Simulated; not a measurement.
FeS₂: single-point calculation (part 3 of 3)

FeS₂ (Pnnm, 6 atoms in the cell); DFT LDA+U, non-collinear, scalar-relativistic, plane waves, PAW, Ueff = 1 eV on Fe atom 1 d; Ueff = 1 eV on Fe atom 2 d; cutoff 420 eV, 4×4×6 k-mesh, Gaussian smearing of 0.05 eV, non-collinear spins. The structure derives from an entry of the Crystallography Open Database. It belongs to a series of runs on one base structure; here: canted directions free.

Geometry of the input (Å; fractional positions):
```
4.4446  0.0000  0.0000
0.0000  5.4246  0.0000
0.0000  0.0000  3.3864
Fe 0.0000  0.0000  0.0000
Fe 0.5000  0.5000  0.5000
S  0.2004  0.3787  0.0000
S  0.7996  0.6213  0.0000
S  0.7004  0.1213  0.5000
S  0.2996  0.8787  0.5000
```

## Output, continued
```
  k-point 2: bands = ["-73.4513", "-73.4513", "-73.4512", "-73.4512", "-40.0324", "-40.0324", "-40.0319", "-40.0319", "-39.9212", "-39.9212", "-39.9211", "-39.9211", "-39.8898", "-39.8898", "-39.8894", "-39.8894", "-3.6691", "-3.6691", "-2.3588", "-2.3588", "0.2160", "0.2160", "0.5758", "0.5758", "5.1456", "5.1456", "5.9760", "5.9760", "6.1171", "6.1171", "6.5401", "6.5401", "7.2745", "7.2745", "7.5674", "7.5674", "7.6261", "7.6261", "8.2552", "8.2552", "8.7794", "8.7794", "9.8676", "9.8676", "10.6386", "10.6386", "10.7105", "10.7105", "10.9967", "10.9967", "11.1572", "11.1572", "11.7802", "11.7802", "11.9051", "11.9051", "13.5086", "13.5086", "13.8088", "13.8088", "13.9610", "13.9610", "14.2940", "14.2940", "14.4112", "14.4112", "14.9534", "14.9534"]
  k-point 51: bands = ["-73.4511", "-73.4511", "-73.4511", "-73.4511", "-40.0320", "-40.0320", "-40.0320", "-40.0320", "-39.9209", "-39.9209", "-39.9209", "-39.9209", "-39.8925", "-39.8925", "-39.8925", "-39.8925", "-2.3957", "-2.3957", "-2.3957", "-2.3957", "-0.2677", "-0.2677", "-0.2677", "-0.2677", "4.9428", "4.9428", "4.9428", "4.9428", "5.2139", "5.2139", "5.2139", "5.2139", "8.4787", "8.4787", "8.4787", "8.4787", "8.5666", "8.5666", "8.5666", "8.5666", "9.5660", "9.5660", "9.5660", "9.5660", "10.6673", "10.6673", "10.6673", "10.6673", "11.4256", "11.4256", "11.4256", "11.4256", "11.6401", "11.6401", "11.6401", "11.6401", "13.8532", "13.8532", "13.8532", "13.8532", "14.2700", "14.2700", "14.2700", "14.2700", "14.7378", "14.7378", "14.7378", "14.7378"]
Occupation matrices written to [file]
--- Löwdin populations: 6 sites ---
  site symbol       q [e]
     0     Fe     15.7517
     1     Fe     15.7517
     2      S      5.9559
     3      S      5.9559
     4      S      5.9559
     5      S      5.9559
  spilling = 0.012016 (of n_electrons = 56.000000)
--- Occupation matrices: 2 shells (run DFT+U table (all-electron-ortho-atomic); ε = 5.41e-4) ---
  Fe0 d_3D: site group C2h (2/m)
  Fe0 d_3D spinor Tr n = 7.0506  λ = 0.431 0.431 0.480 0.480 0.844 0.844 0.845 0.845 0.925 0.925  [2× xz 0.83 (Eg 1.00) Bg(1.00) | 2× xy 0.43 (Eg 1.00) Ag(1.00) | 2× x2-y2 0.62 (T2g 1.00) Ag(1.00) | 2× yz 0.83 (T2g 1.00) Bg(1.00) | 2× z2 0.75 (T2g 1.00) Ag(1.00)]
  specified occupation → Fe0 d_3D spinor: matrix, ‖Δ‖_F = 1.7325, Tr Δ = -3.0506, displaced = 2.3107, d_λ = 1.4675; orbital distance = 2.0000
  Fe1 d_3D: site group C2h (2/m)
  Fe1 d_3D spinor Tr n = 7.0506  λ = 0.431 0.431 0.480 0.480 0.844 0.844 0.845 0.845 0.925 0.925  [2× xz 0.83 (Eg 1.00) Bg(1.00) | 2× xy 0.43 (Eg 1.00) Ag(1.00) | 2× x2-y2 0.62 (T2g 1.00) Ag(1.00) | 2× yz 0.83 (T2g 1.00) Bg(1.00) | 2× z2 0.75 (T2g 1.00) Ag(1.00)]
  specified occupation → Fe1 d_3D spinor: matrix, ‖Δ‖_F = 1.7325, Tr Δ = -3.0506, displaced = 2.3107, d_λ = 1.4675; orbital distance = 2.0000
  Tr n, λ and their labels are of the run-group-symmetrised matrices; stabiliser: 16 of 16 elements of G0×{1,Θ} up to a turn of all spins (closed), max defect 7.0e-7 at τ = 1.1e-4
```

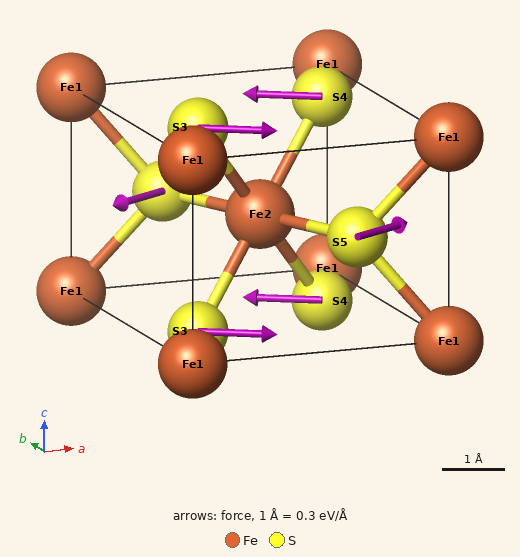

*Forces on the atoms as pink arrows (ball-and-stick view of the cell of the calculation, seen slightly off an axis; atoms are numbered from 1 in the order of the input).*

The largest act on all 4 S atoms (0.39 eV/Å). The geometry is not a stationary point of this energy.

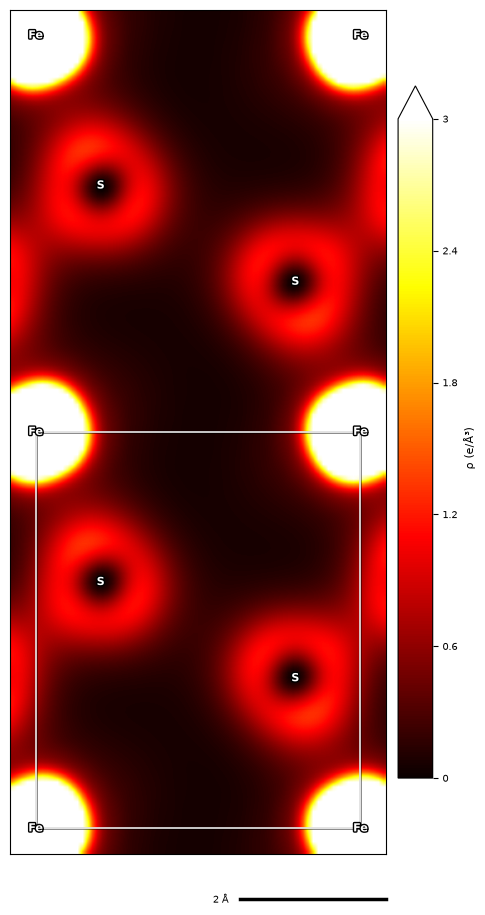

*Valence pseudo-density on the (001) plane of the conventional cell.*

The section cuts through Fe and S sites. Fe–S (2.24 Å): ρ at the midpoint is about 0.63 e/Å³. Away from the nuclei the density in this plane falls to 0.05 e/Å³ at its lowest. The fields are those of the smooth PAW valence density.

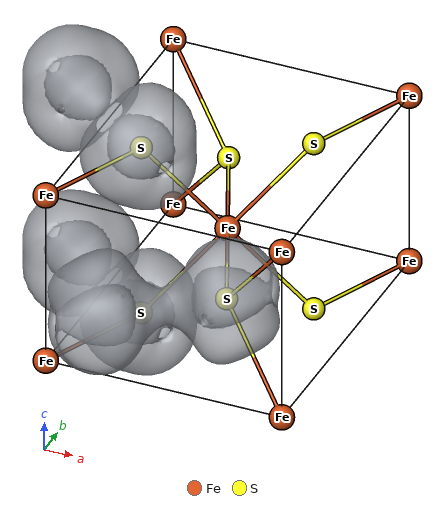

*Isosurface of the electron localisation function at 0.7 (grey), seen at an oblique angle. Only the valence region is drawn (cores and ρ < 0.01 e/Å³ removed). Sticks mark near contacts. The outline is the cell set on symmetry axes.*

The ELF exceeds this value in two regions between bonded S–S atoms (shared pairs), counted in one cell of 6 atoms.  Values along some short contacts: Fe–S (2.24 Å): the ELF is about 0.50 at the midpoint.

The run behind this (6 atoms in its input) took 98 s of wall time on 4 threads of Arm Neoverse N1, with a peak memory of 0.88 GiB. Command: `dft run input.yaml --threads 4 --pin off --max-ram 6144MiB --backend cpu --events-out ev --progress --plain --runs-dir out`. The host was shared, so the time is rough. The program was a development build.
